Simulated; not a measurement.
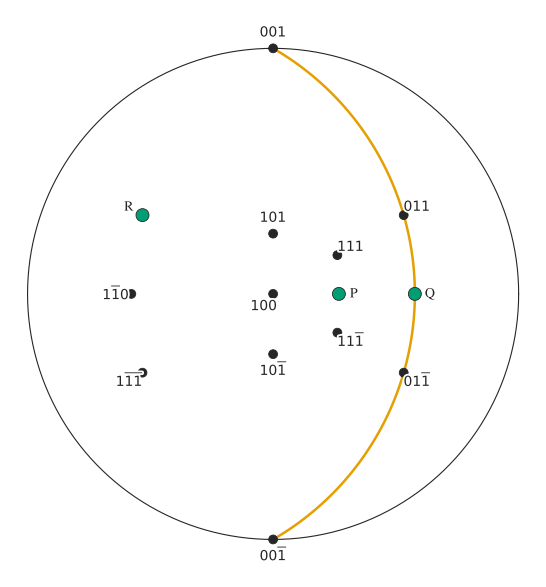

Stereographic projection of plane normals (upper hemisphere) centred on (1 0 0). Crystal: BP, the end point of a relaxation with DFT PBE, scalar-relativistic, plane waves, PAW. Symmetry computed with spglib at a tolerance of 0.002 Å; standard conventional cell.

a = 3.200 Å, b = 3.200 Å, c = 5.306 Å, α = 90.00°, β = 90.00°, γ = 120.00°.

### Index the poles marked P, Q, R.

P is (1 1 0), in four indices (1 1 −2 0), 30.0° from the centre; Q is (0 1 0), in four indices (0 1 −1 0), 60.0° from the centre; R is (1 −1 1), in four indices (1 −1 0 1), 63.7° from the centre.

### Which zone does the coloured great circle trace?

The zone [1 0 0]: its poles satisfy h = 0.

### What is the angle between the normals of (1 1 1) and (1 1 −1), and what are their d_hkl = 1/|g|?

33.6°; d = 1.532 Å and 1.532 Å.

Time and hardware: the PBE cell relaxation behind this (8 atoms in its input) took 26 s (wall time) on one thread (processor not recorded). The program was a development build.
